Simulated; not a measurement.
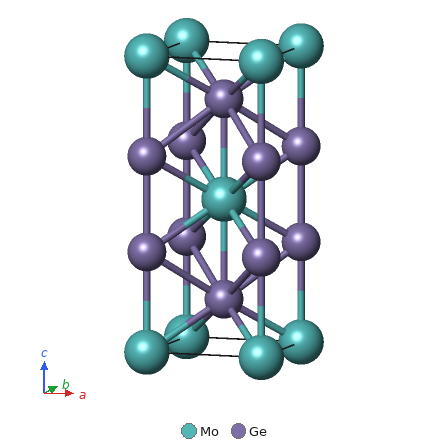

System: Ge₂Mo, space group I4/mmm (No. 139). The picture shows the conventional cell.

Starting cell:
```yaml
crystal:
  lattice:
    - [-1.66010, 1.66010, 4.09319]
    - [1.66010, -1.66010, 4.09319]
    - [1.66010, 1.66010, -4.09319]
  atoms:
    - { symbol: Mo, position: [0.00000, 0.00000, 0.00000] }
    - { symbol: Ge, position: [0.33833, 0.33833, 0.00000] }
    - { symbol: Ge, position: [0.66167, 0.66167, 0.00000] }
```

Calculation: plane-wave DFT, no spin polarisation; energies at scaled volumes of the given cell, shape and fractions fixed, counted from the fit's minimum, third-order Birch-Murnaghan fit. Level: PBEsol.

k mesh 11×11×11; occupations Fermi–Dirac; smearing width 0.05 eV; potentials built-in PAW; wave cutoff 420 eV; density cutoff 1680 eV.

Describe the result: the energy and pressure against volume. The volume takes the values 14.14, 14.44, 14.74, 15.04, 15.34, 15.64, 15.94 Å³/atom.

A third-order Birch–Murnaghan fit gives V0 = 14.84 Å³/atom, B0 = 182 GPa and B′ = 4.7. The energy is 20.99 meV/atom at volume 14.14 Å³/atom and 40.40 meV/atom at 15.94 Å³/atom; the lowest computed point is at volume 14.74 Å³/atom (0.42 meV/atom), and no other minimum shows. The pressure falls from 9.98 GPa at volume 14.14 Å³/atom to −11.00 GPa at 15.94 Å³/atom, and changes sign near 14.85 Å³/atom.

| volume (Å³/atom) | energy (meV/atom) | pressure (GPa) |
| --- | --- | --- |
| 14.14 | 20.99 | 9.98 |
| 14.44 | 6.65 | 5.39 |
| 14.74 | 0.42 | 1.31 |
| 15.04 | 1.44 | −2.32 |
| 15.34 | 8.90 | −5.56 |
| 15.64 | 22.09 | −8.44 |
| 15.94 | 40.40 | −11.00 |

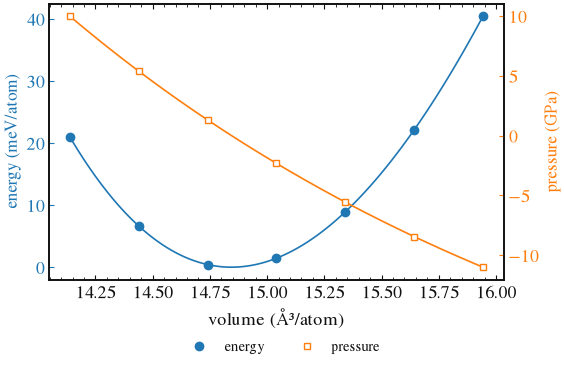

Caveats: shape and atomic fractions are frozen while scaling, which makes layered, chain and framework solids too stiff.

Run time: a run of the PBEsol equation of state behind this (3 atoms in its input) took 38 s on one thread of Intel Xeon at 2.3 GHz. The host was shared with other jobs. The program was a development build.
